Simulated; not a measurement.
```xyz
8
Lattice="6.2233 0.0000 0.0000 -3.1116 5.1925 0.0000 0.0000 0.0000 31.7708" Properties=species:S:1:pos:R:3 pbc="T T T"
Cl    1.1176    1.8032   14.4570
Cl   -1.9940    3.3893   14.4570
Cl    4.0471    0.0000   14.5628
Ti    0.0145    3.3464   15.8854
Ti    3.1261    1.8461   15.8854
Cl    2.2051    0.0000   17.2080
Cl    5.1346    1.8032   17.3138
Cl    2.0230    3.3893   17.3138
```

Changed on purpose from its base cell (strain along x +0.050, atoms relaxed); spin-polarised.

All numbers below come from an electronic-structure code, DFT PBE+D3(BJ), scalar-relativistic, plane waves, PAW.

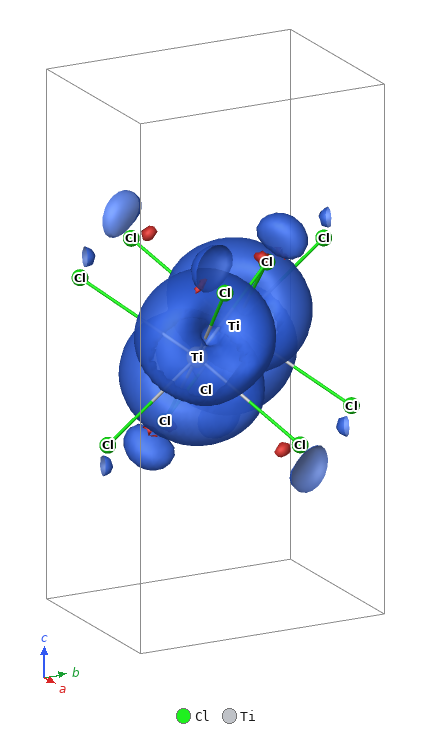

TiCl3 (slab). Isosurfaces of the magnetisation density (up minus down) at +0.015 (blue) and −0.015 e/Å³ (red), seen slightly off an axis. Sticks mark near contacts.

Describe the spin distribution.

Answer. The spin density sits on Ti: +0.8 μB (×2) in one cell of 8 atoms: parallel moments (a ferromagnetic arrangement) in this solution. The cell of the calculation (8 atoms) carries 2.0 μB of net spin moment.

Timing: the PBE+D3(BJ) relaxation behind this (8 atoms in its input) took 6.2 min of wall time on 4 threads of AMD EPYC 7R43 (Zen 3), with a peak memory of 3 GiB. The host was shared, so the time is rough. The program was a development build.
